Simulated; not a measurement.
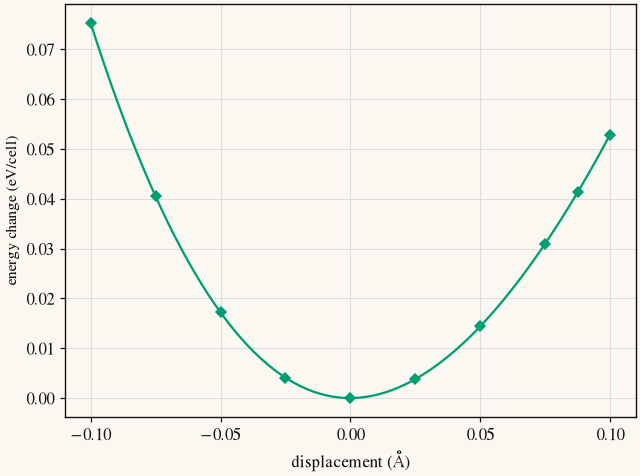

The figure shows the energy change against displacement for ZnO, space group P6_3/mmc (No. 194).

Structure:
```yaml
crystal:
  lattice:
    - [3.26628, 0.00000, 0.00000]
    - [-1.63314, 2.82868, 0.00000]
    - [0.00000, 0.00000, 6.16885]
  atoms:
    - { symbol: Zn, position: [0.00000, 0.00000, 0.75000] }
    - { symbol: Zn, position: [0.00000, 0.00000, 0.25000] }
    - { symbol: O, position: [0.33333, 0.66667, 0.25000] }
    - { symbol: O, position: [0.66667, 0.33333, 0.75000] }
```

Computed with an electronic-structure code: one atom of a crystal moved along a line, all else fixed, by plane-wave density functional theory with PAW datasets, free energies less that of the undisturbed cell, pressure positive in compression; scalar-relativistic. Level: PBE with D3(BJ), no spin polarisation.

wave cutoff 420 eV; k mesh 12×12×6; occupations Gaussian; smearing width 0.05 eV; k shift (0, 0, 0) (mesh steps); start relaxed; moved atom 3; direction (0, 1, 0) (Cartesian unit vector).

From this curve and the settings, what does the calculation give for the force along the direction (sum over moved atoms), pressure and gap on the k mesh at the same points?

The force along the direction (sum over moved atoms) falls from 1.64 eV/Å at displacement −0.1000 Å to −0.97 eV/Å at 0.1000 Å, and changes sign near 0.000 Å. The pressure goes from 0.675 GPa at displacement −0.1000 Å to 0.515 GPa at 0.1000 Å, not monotonically, with a low of −0.008 GPa at 0.0000 Å. The gap on the k mesh stays open and runs from 0.591 eV at displacement −0.1000 Å to 0.608 eV at 0.1000 Å, with its largest value, 0.700 eV, at 0.0000 Å.

```csv
displacement (Å),force along the direction (sum over moved atoms) (eV/Å),pressure (GPa),gap on the k mesh (eV)
-0.1000,1.64,0.675,0.591
-0.0750,1.15,0.364,0.613
-0.0500,0.72,0.152,0.639
-0.0250,0.34,0.030,0.671
0.0000,0.00,-0.008,0.700
0.0250,-0.29,0.028,0.672
0.0500,-0.55,0.132,0.641
0.0750,-0.77,0.296,0.619
0.0875,-0.87,0.399,0.612
0.1000,-0.97,0.515,0.608
```

Time and hardware: 10 of the runs behind this (PBE+D3(BJ) single point; inputs of 4 atoms) took 2.1 to 7.8 s of wall time each (median 7.2 s), on one thread of AMD EPYC 9R45 (Zen 5). Launch command: `dft run input.yaml --threads 1 --pin off --max-ram 2560MiB --backend cpu --events-out ev --progress --plain --runs-dir out`. The hosts were shared with other jobs. The program was a development build.
